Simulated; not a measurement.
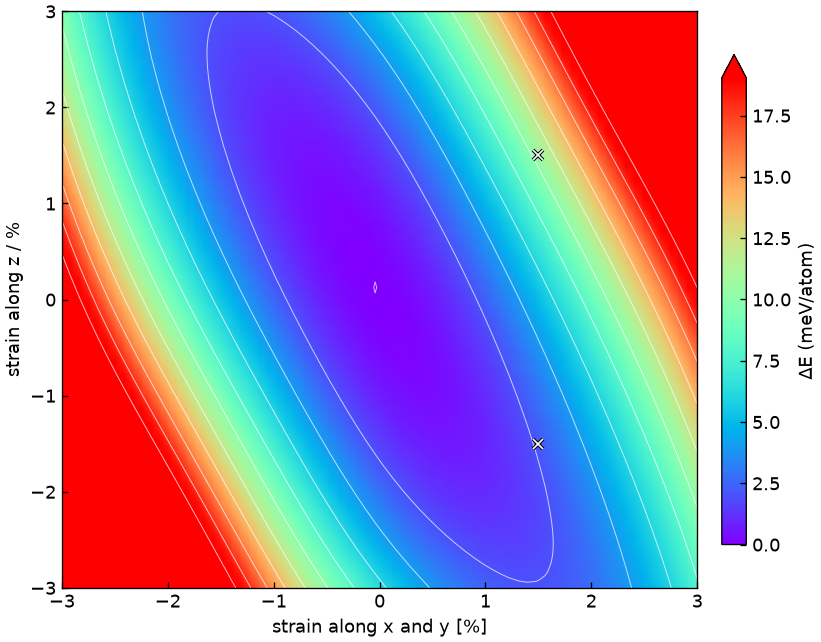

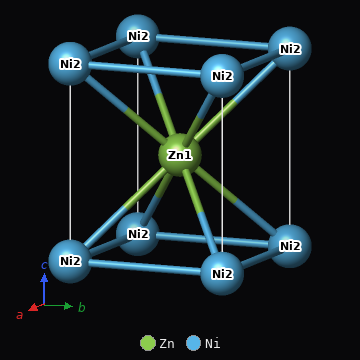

Energy landscape of ZnNi (P4/mmm, No. 123; 2 atoms in the cell). The cell is strained homogeneously, by one strain along x and y and another along z, with fractional coordinates fixed (x along [1 0 0], z along [0 0 1] of the conventional cell). The first coordinate is: strain along x and y; the second: strain along z. The scan uses a 5 × 5 grid. At 2 points there is no value. Energies: meV/atom, counted from the lowest grid point. The runs have no spin polarisation; a magnetic state may lie lower. The calculation used DFT PBE, scalar-relativistic, plane waves, PAW. Settings: cutoff 420 eV, k-mesh 22×22×18 in the order of the run's cell vectors, gaussian smearing 0.15 eV, no spin polarisation.

In the figure: a smooth colour map with a few white contour lines, crosses at grid points without a value, one colour for all values above the top of the scale. Between grid points the surface is interpolated. The second picture is the structure at the lowest point

**Where are the wells?**

The lowest grid point is at strain along x and y = 0.0 %, strain along z = 0.0 %. It is the only kind of minimum in the scanned range. The highest grid point, strain along x and y = −3.0 %, strain along z = −3.0 %, lies 50.9 meV/atom above the lowest.

The values on the grid:

```
strain along z ↓, strain along x and y →  −3.0  −1.5  0.0   1.5   3.0
                                     3.0   9.7   2.0  5.4  18.5  40.1
                                     1.5  14.7   2.2  1.3     –  28.6
                                     0.0  23.0   5.5  0.0   5.1  19.3
                                    −1.5  35.0  12.0  1.6     –  12.3
                                    −3.0  50.9  22.1  6.4   2.1   7.8
```
